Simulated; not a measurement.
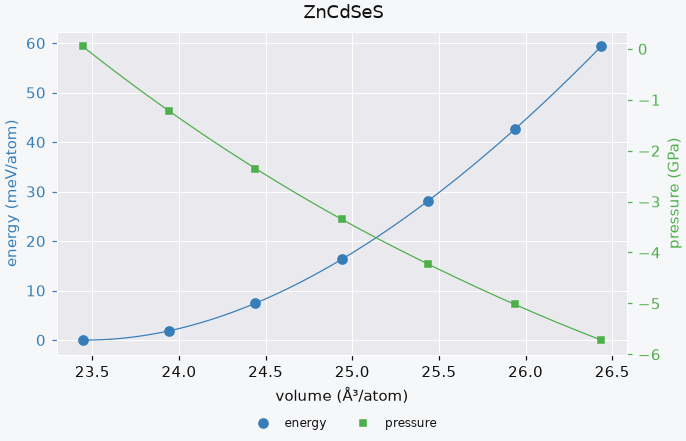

The figure shows the energy and pressure against volume for ZnCdSeS, space group P3m1 (No. 156).

Cell as given: a = 4.108 Å, b = 4.108 Å, c = 6.828 Å, α = 90.00°, β = 90.00°, γ = 120.00°; 4 atoms.

Method: plane-wave DFT, no spin polarisation; energies at scaled volumes of the given cell, shape and fractions fixed, counted from the fit's minimum, third-order Birch-Murnaghan fit. Level: PBEsol.

k mesh 8×8×4; occupations Fermi–Dirac; smearing width 0.05 eV; potentials built-in PAW; wave cutoff 420 eV; density cutoff 1680 eV.

Tabulate the plotted points.

| volume (Å³/atom) | energy (meV/atom) | pressure (GPa) |
| --- | --- | --- |
| 23.44 | 0.00 | 0.05 |
| 23.94 | 1.86 | −1.22 |
| 24.44 | 7.44 | −2.35 |
| 24.94 | 16.33 | −3.35 |
| 25.44 | 28.16 | −4.23 |
| 25.94 | 42.59 | −5.02 |
| 26.44 | 59.33 | −5.72 |

Caveats: the fit and the printed pressures may not fully agree, or the minimum may lie near the end of the range; the atomic fractions, and in a volume scan the shape, are frozen while scaling, which makes layered, chain and framework solids too stiff.

Run time: a run of the PBEsol equation of state behind this (4 atoms in its input) took 43 s on one thread of Intel Xeon at 2.3 GHz. The host was shared with other jobs. The program was a development build.
